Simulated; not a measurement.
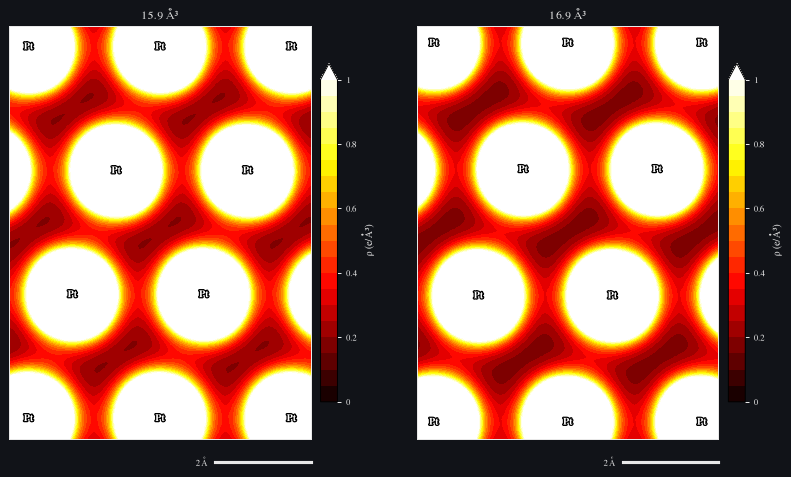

Pt. The valence electron density of cells scaled evenly to different volumes (given per atom above each panel), on the (101̄) plane of each (indices in the axes of the cell below), at one length scale and on one colour scale.

A structure from a database of computed crystals, not necessarily the ambient phase.

These are results of an electronic-structure code, Kohn-Sham DFT of a periodic cell, r2SCAN, built-in PAW, not measurements.

Core electrons are frozen (PAW), and the valence fields are smoothed inside the atomic spheres.

The largest cell:

```cif
data_structure
_symmetry_space_group_name_H-M 'P 1'
_symmetry_Int_Tables_number 1
_cell_length_a 2.7978
_cell_length_b 2.7978
_cell_length_c 2.7978
_cell_angle_alpha 109.471
_cell_angle_beta 109.471
_cell_angle_gamma 109.471
_cell_volume 16.86
loop_
_atom_site_label
_atom_site_type_symbol
_atom_site_fract_x
_atom_site_fract_y
_atom_site_fract_z
_atom_site_occupancy
Pt1 Pt 0.00000 0.00000 0.00000 1
```

| volume (Å³/atom) | Pt–Pt contact in the plane (Å) | ρ at its midpoint (e/Å³) | pressure (GPa) | 
| --- | --- | --- | --- |
| 15.90 | 2.744 | 0.383 | −6.9 | 
| 16.54 | 2.780 | ? | ? | 
| 16.86 | 2.798 | 0.345 | −17.9 | 

Q: Estimate the missing row, and compare with the calculation.

A: Over the known rows ln ρ falls by 1.94 per Å of Pt–Pt distance (the line through the two), which gives 0.357 e/Å³ at 2.780 Å; the calculation gives 0.357 e/Å³. For the pressure, a straight line in volume between the neighbouring rows gives −14.2 GPa; the calculation gives −14.7, lower because pressure rises ever faster on compression.

Run times: 3 timed runs behind this (r2SCAN single point) took 5 to 8.2 s of wall time each, on 2 threads of Intel Xeon at 2.5 GHz (Skylake/Cascade Lake). Launch command: `dft run input.yaml --threads 2 --pin off --max-ram 5632MiB --backend cpu --events-out ev --progress --plain --runs-dir out`. The hosts were shared with other jobs. The program was a development build.
